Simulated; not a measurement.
**Single-point calculation, with input and output: SiC (part 2 of 2)**

Continued. System: SiC (slab, 40 atoms in the cell). Method: DFT PBE+D3(BJ), scalar-relativistic, plane waves, PAW, no spin polarisation; cutoff 420 eV, 3×2×1 k-mesh, Gaussian smearing of 0.05 eV. The structure derives from an entry of the Crystallography Open Database. It belongs to a series of runs on one base structure; here: the slab at its places in the relaxed adsorbed structure.

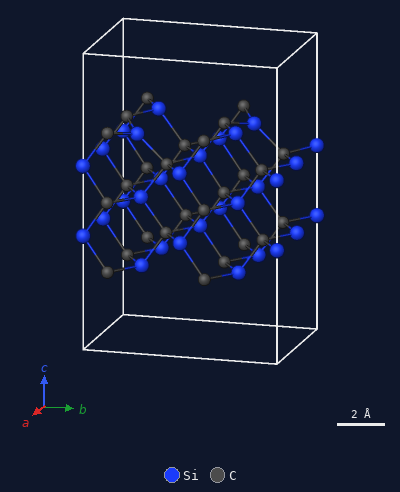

**Figure 1.** The structure as given in the input (ball-and-stick view of the cell of the calculation, with the vacuum cut short, seen slightly off an axis).

Output, continued
```
--- Forces (eV/Å), atoms counted from 1 ---
  atom   1  Si     0.00000000    -2.83404213     1.59810756
  atom   2  Si     0.00000000    -2.81546770     1.68447330
  atom   3  Si     0.00000000    -2.81546770     1.68447330
  atom   4  Si     0.00000000    -2.83404213     1.59810756
  atom   5  C      0.00388740     1.83907908    -0.51662200
  atom   6  C     -0.00388740     1.83907908    -0.51662200
  atom   7  C     -0.00388740     1.83907908    -0.51662200
  atom   8  C      0.00388740     1.83907908    -0.51662200
  atom   9  Si    -0.03825457     0.28407548    -0.76486285
  atom  10  Si     0.03825457     0.28407548    -0.76486285
  atom  11  Si     0.03825457     0.28407548    -0.76486285
  atom  12  Si    -0.03825457     0.28407548    -0.76486285
  atom  13  C     -0.00000000     0.60049366    -0.11058730
  atom  14  C     -0.00000000     0.81766700    -0.51467723
  atom  15  C     -0.00000000     0.81766700    -0.51467723
  atom  16  C      0.00000000     0.60049366    -0.11058730
  atom  17  Si     0.00000000     0.07183088     0.16245759
  atom  18  Si     0.00000000    -0.31911537    -0.04902500
  atom  19  Si    -0.00000000    -0.31911537    -0.04902500
  atom  20  Si     0.00000000     0.07183088     0.16245759
  atom  21  C      0.01958279     0.02077820    -0.11976208
  atom  22  C     -0.01958279     0.02077820    -0.11976208
  atom  23  C     -0.01958279     0.02077820    -0.11976208
  atom  24  C      0.01958279     0.02077820    -0.11976208
  atom  25  Si     0.40289313     0.17606650     0.59203356
  atom  26  Si    -0.40289313     0.17606650     0.59203356
  atom  27  Si    -0.40289313     0.17606650     0.59203356
  atom  28  Si     0.40289313     0.17606650     0.59203356
  atom  29  C      0.00000000     0.67665761     0.56658201
  atom  30  C      0.00000000    -0.05684481    -0.23054187
  atom  31  C      0.00000000    -0.05684481    -0.23054187
  atom  32  C      0.00000000     0.67665761     0.56658201
  atom  33  Si     0.00000000    -0.42579488     0.81289335
  atom  34  Si     0.00000000    -1.61039037    -2.25443529
  atom  35  Si     0.00000000    -1.61039037    -2.25443529
  atom  36  Si     0.00000000    -0.42579488     0.81289335
  atom  37  C     -1.19180055     0.62750214    -0.02344786
  atom  38  C      1.19180055     0.62750214    -0.02344786
  atom  39  C      1.19180055     0.62750214    -0.02344786
  atom  40  C     -1.19180055     0.62750214    -0.02344786
  max |Σ_I F_I| component: 1.51e-4 eV/Å
--- Band table (eV) ---
  k-point 0: bands = ["-16.3931", "-15.1184", "-14.9008", "-14.7600", "-13.9017", "-13.5877", "-13.4294", "-13.2849", "-13.2477", "-12.9600", "-12.7694", "-12.7505", "-12.5109", "-12.1439", "-11.9169", "-11.7512", "-11.5427", "-11.4936", "-11.0822", "-10.8494", "-9.6879", "-9.4591", "-8.9707", "-8.8469", "-8.7282", "-8.6476", "-8.5356", "-8.4094", "-8.0695", "-7.9701", "-7.8254", "-7.6163", "-7.2324", "-7.1996", "-6.6161", "-6.5770", "-6.2270", "-5.9935", "-5.7817", "-5.6641", "-5.5824", "-5.4008", "-5.2849", "-5.2307", "-5.0156", "-4.9670", "-4.7079", "-4.5962", "-4.3715", "-4.2892", "-4.2829", "-4.0593", "-3.9156", "-3.7886", "-3.7384", "-3.5544", "-3.5298", "-3.5030", "-3.3741", "-3.2107", "-3.1349", "-3.1054", "-3.0960", "-2.9921", "-2.9053", "-2.7965", "-2.6933", "-2.5877", "-2.3273", "-1.9235", "-1.6520", "-1.4580", "-1.3332", "-1.2750", "-1.1397", "-1.0780", "-1.0718", "-1.0414", "-0.7015", "-0.6402", "-0.5539", "-0.5319", "-0.3467", "0.0143", "0.2408", "0.5207", "0.9470", "0.9778", "1.0555", "2.0042", "2.3601", "2.6265", "3.1064", "3.2996", "3.5305", "3.7024", "3.8665", "3.8973", "4.1278", "4.2274", "4.2293", "4.3342", "4.4562", "4.6156", "4.6733", "4.7810", "4.8335", "4.8409", "4.9950", "5.0970", "5.2153", "5.3423", "5.3509", "5.3897", "5.4210", "5.6459", "5.6585", "5.7133", "5.7674", "5.8871"]
  k-point 1: bands = ["-15.9938", "-15.9938", "-14.7591", "-14.7591", "-13.2819", "-13.2819", "-13.1573", "-13.1573", "-13.0591", "-13.0591", "-12.9069", "-12.9069", "-12.3849", "-12.3849", "-12.2760", "-12.2760", "-11.7253", "-11.7253", "-10.9771", "-10.9771", "-8.7858", "-8.7858", "-8.6097", "-8.6097", "-8.5406", "-8.5406", "-8.4180", "-8.4180", "-8.1570", "-8.1570", "-8.1190", "-8.1190", "-7.9803", "-7.9803", "-7.2032", "-7.2032", "-5.6625", "-5.6625", "-5.2708", "-5.2708", "-5.2702", "-5.2702", "-5.0102", "-5.0102", "-4.7768", "-4.7768", "-4.7086", "-4.7086", "-4.5517", "-4.5517", "-4.0336", "-4.0336", "-3.9976", "-3.9976", "-3.7934", "-3.7934", "-3.5391", "-3.5391", "-3.3204", "-3.3204", "-3.2173", "-3.2173", "-3.1209", "-3.1209", "-2.9854", "-2.9854", "-2.3489", "-2.3489", "-2.0842", "-2.0842", "-1.7121", "-1.7121", "-1.6363", "-1.6363", "-1.1340", "-1.1340", "-0.9584", "-0.9584", "-0.5627", "-0.5627", "-0.4322", "-0.4322", "-0.0301", "-0.0301", "0.3957", "0.3957", "1.2573", "1.2573", "1.9710", "1.9710", "2.5010", "2.5010", "2.5625", "2.5625", "3.1859", "3.1859", "3.2957", "3.2957", "3.8624", "3.8624", "4.0370", "4.0370", "4.5734", "4.5734", "4.6340", "4.6340", "4.7988", "4.7988", "4.9778", "4.9778", "5.0575", "5.0575", "5.3694", "5.3694", "5.4955", "5.4955", "5.6505", "5.6505", "5.8321", "5.8321"]
  k-point 2: bands = ["-16.0345", "-15.0058", "-14.7713", "-14.5449", "-14.4308", "-13.7838", "-13.6741", "-13.5610", "-13.5315", "-13.1937", "-12.9236", "-12.7690", "-12.4276", "-12.2835", "-12.1008", "-11.7062", "-11.5742", "-11.5466", "-11.3880", "-11.1277", "-8.6599", "-8.6124", "-8.3881", "-8.3631", "-8.2583", "-8.2526", "-8.1278", "-7.9774", "-7.9116", "-7.7325", "-7.5144", "-7.3025", "-6.6810", "-6.5617", "-6.4511", "-6.2940", "-6.1097", "-5.9566", "-5.8952", "-5.8220", "-5.7834", "-5.7766", "-5.5662", "-5.4039", "-5.2233", "-5.1273", "-5.0404", "-4.8080", "-4.7888", "-4.5202", "-4.4018", "-4.3935", "-4.3397", "-4.2476", "-4.2435", "-3.8476", "-3.8469", "-3.7090", "-3.6569", "-3.6244", "-3.5137", "-3.4472", "-3.3316", "-3.1892", "-3.1318", "-2.9679", "-2.8998", "-2.8649", "-2.7667", "-2.6251", "-2.5668", "-2.4551", "-1.7043", "-1.4542", "-1.3325", "-1.2996", "-1.0852", "-1.0382", "-0.7759", "-0.6640", "-0.0955", "0.0336", "0.1146", "0.3351", "0.4970", "0.6912", "1.1819", "1.7353", "2.0202", "2.3005", "2.5883", "3.2635", "3.8281", "3.9842", "4.0187", "4.1086", "4.2054", "4.2523", "4.3816", "4.4963", "4.5883", "4.6656", "4.6889", "4.7296", "4.7312", "4.8166", "4.8328", "4.9341", "4.9531", "5.1724", "5.2014", "5.3310", "5.4597", "5.5743", "5.6026", "5.6446", "5.6994", "5.7865", "5.8101", "5.9756"]
  k-point 3: bands = ["-15.6439", "-15.6439", "-14.6263", "-14.6263", "-14.4059", "-14.4059", "-13.4339", "-13.4339", "-12.8914", "-12.8914", "-12.6138", "-12.6138", "-12.3894", "-12.3894", "-12.0429", "-12.0429", "-11.8070", "-11.8070", "-11.4355", "-11.4355", "-8.8717", "-8.8717", "-8.3351", "-8.3351", "-8.1663", "-8.1663", "-7.9836", "-7.9836", "-7.6642", "-7.6642", "-7.3524", "-7.3524", "-6.8228", "-6.8228", "-6.5708", "-6.5708", "-6.0917", "-6.0917", "-5.7097", "-5.7097", "-5.5886", "-5.5886", "-5.3389", "-5.3389", "-5.2091", "-5.2091", "-4.9960", "-4.9960", "-4.4419", "-4.4419", "-4.2299", "-4.2299", "-4.1172", "-4.1172", "-3.9351", "-3.9351", "-3.8490", "-3.8490", "-3.7649", "-3.7649", "-3.6395", "-3.6395", "-3.2487", "-3.2487", "-3.1806", "-3.1806", "-2.9995", "-2.9995", "-2.9055", "-2.9055", "-2.4209", "-2.4209", "-1.4373", "-1.4373", "-1.2274", "-1.2274", "-0.9923", "-0.9923", "-0.9139", "-0.9139", "-0.1105", "-0.1105", "0.2866", "0.2866", "0.4755", "0.4755", "1.4333", "1.4333", "2.6411", "2.6411", "2.9416", "2.9416", "3.0617", "3.0617", "3.7804", "3.7804", "4.0546", "4.0546", "4.2148", "4.2148", "4.3744", "4.3744", "4.6900", "4.6900", "4.8412", "4.8412", "5.0269", "5.0269", "5.2328", "5.2328", "5.4548", "5.4548", "5.5490", "5.5490", "5.7910", "5.7910", "5.9169", "5.9169", "6.0621", "6.0621"]
```

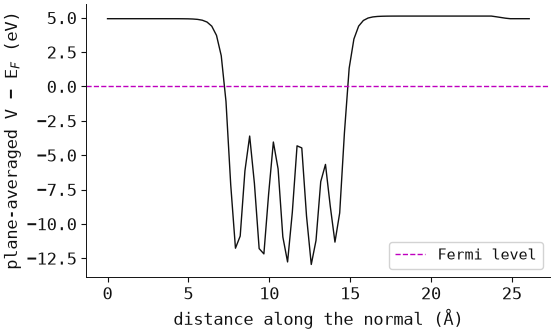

**Figure 2.** Plane average of the electrostatic potential energy of an electron across the cell, from the Fermi level. The vacuum level lies 5.12 eV above the Fermi level on the upper side and 4.93 eV on the lower.

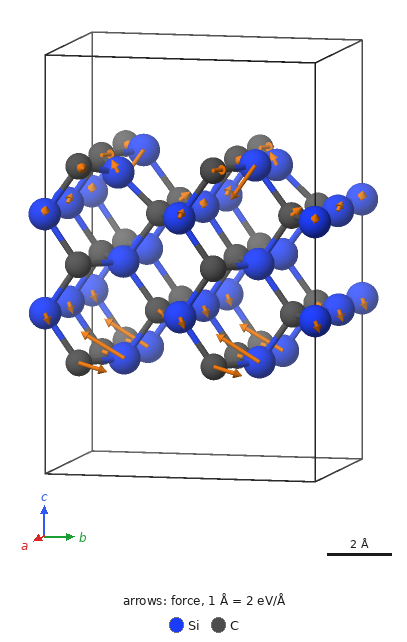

**Figure 3.** Forces on the atoms as orange arrows (ball-and-stick view of the cell of the calculation, with the vacuum cut short, seen slightly off an axis); the smallest are left out. The largest act on Si2, Si3 (3.28 eV/Å); Si1, Si4 (3.25 eV/Å); Si34, Si35 (2.77 eV/Å); C5, C6, C7, C8 (1.91 eV/Å), among others. Atoms are counted from 1 in the order of the input and aren't labelled in the picture. The geometry is not a stationary point of this energy.

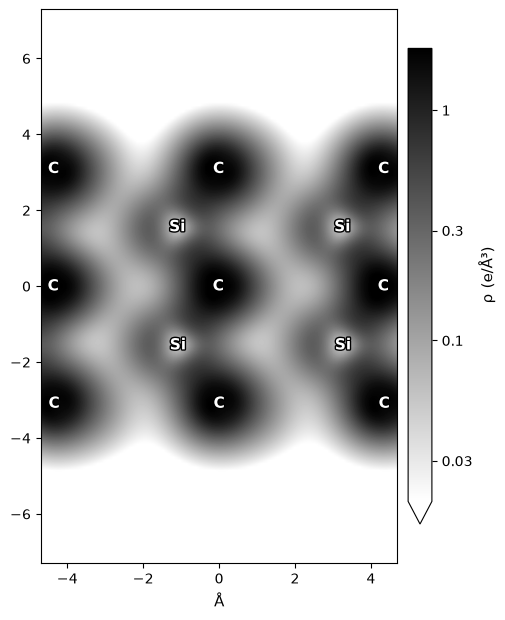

**Figure 4.** Valence electron density on the (100) plane of the calculation cell, a cut from vacuum to vacuum. Atoms in the plane: C and Si. Si–C (1.88 Å): the density is about 0.83 e/Å³ at the midpoint. Si–C (1.90 Å): ρ at the midpoint is about 0.86 e/Å³. The density dies away to nearly zero in the vacuum. The plotted fields are those of the smooth pseudo-waves, so they aren't physical inside the PAW spheres.

Run time: the PBE+D3(BJ) single point behind this (40 atoms in its input) took 8.6 s of wall time on 4 threads of AMD EPYC 9R45 (Zen 5), with a peak memory of 2.8 GiB. Command: `dft run input.yaml --threads 4 --pin off --max-ram 12288MiB --backend cpu --events-out ev --progress --plain --runs-dir out`. The host was shared, so the time is rough. The program was a development build.
